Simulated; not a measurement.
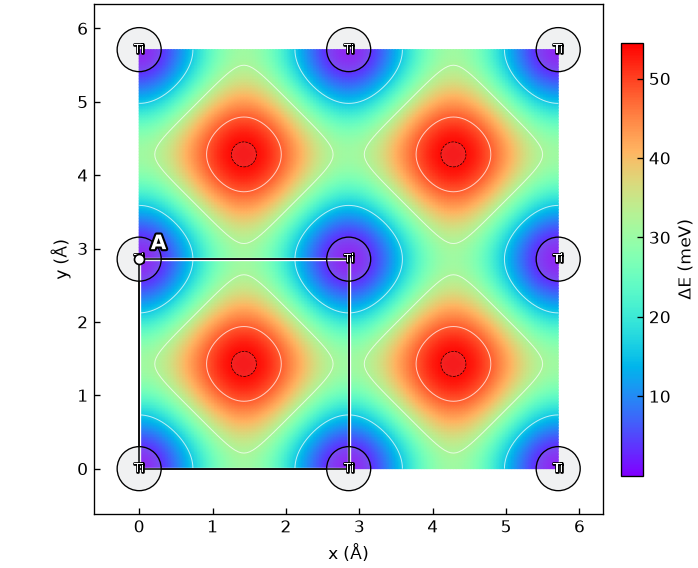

Br on a Ti(100) slab cut from the Fm-3m phase, its upper half relaxed before the scan (12 atoms of substrate and one adsorbate in a 2 × 2 cell). Br is moved over the surface cell at a fixed height above a rigid substrate; the origin of the map has the adsorbate above Ti9; the height is held at 3.00 Å. Places are given modulo a cell vector. The map is drawn in real space over the plane of the surface. The grid has 6 × 6 points; 10 points were computed and 26 follow by symmetry. Places are given in fractions of the 1 × 1 surface cell. Energies: meV, counted from the lowest grid point. The runs have no spin polarisation, so an open-shell adsorbate far from the surface lies too high. At a fixed height the lowest place need not be the adsorption site. Method: DFT PBE+D3(BJ), scalar-relativistic, plane waves, PAW. Settings: cutoff 420 eV, k-mesh 5×5×1, gaussian smearing 0.1 eV, no spin polarisation.

Drawn: a smooth colour map with a few white contour lines, labelled circles for the atoms of the top layer and small ones for the second layer, the outline of one cell of the 2 × 2 shown, the point A. Between grid points the surface is interpolated.

Find the lowest pass out of the well at A.

Answer. The easiest path leads from the well at the top site over a surface Ti atom, (0/6, 0/6) of the cell vectors to its copy one period on. Its highest point lies about 31 meV above the bottom of the first well on the interpolated surface, at a bridge site between two Ti atoms, (3/6, 0/6) of the cell vectors. This is the barrier on the constrained surface; relaxing the other coordinates would change it.

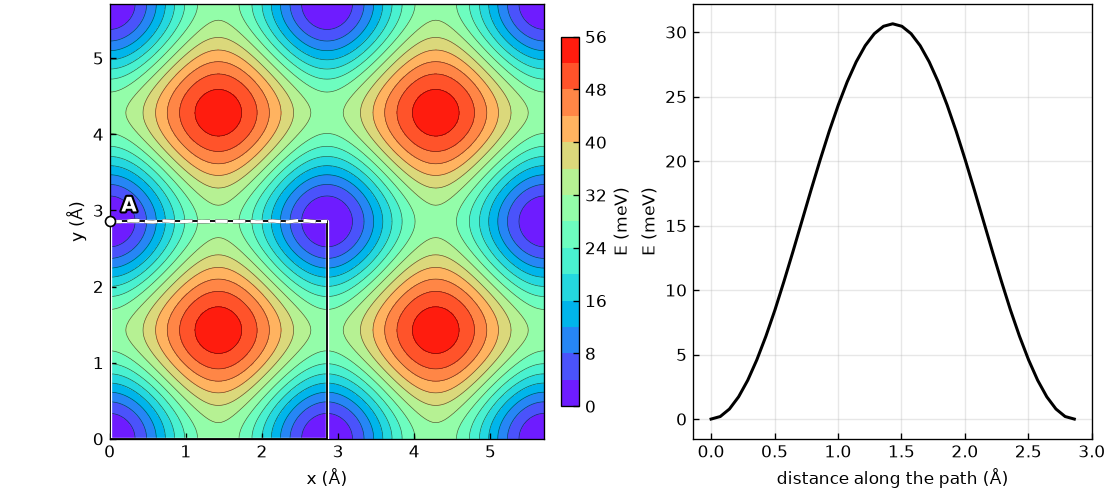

In the figure: filled contours, a line along the lowest path, the outline of one cell of the 2 × 2 shown, the energy along the path at the right. Between grid points the surface is interpolated.

PAW datasets: the set soft_1.

Run time: the run behind this (13 atoms in its input) took 19 min of wall time on 2 threads of Intel Xeon at 2.5 GHz (Skylake/Cascade Lake). Launch command: `dft run input.yaml --threads 2 --pin off --max-ram 6144MiB --backend cpu --events-out ev --progress --plain --runs-dir out`. The host was shared, and the program was a development build.
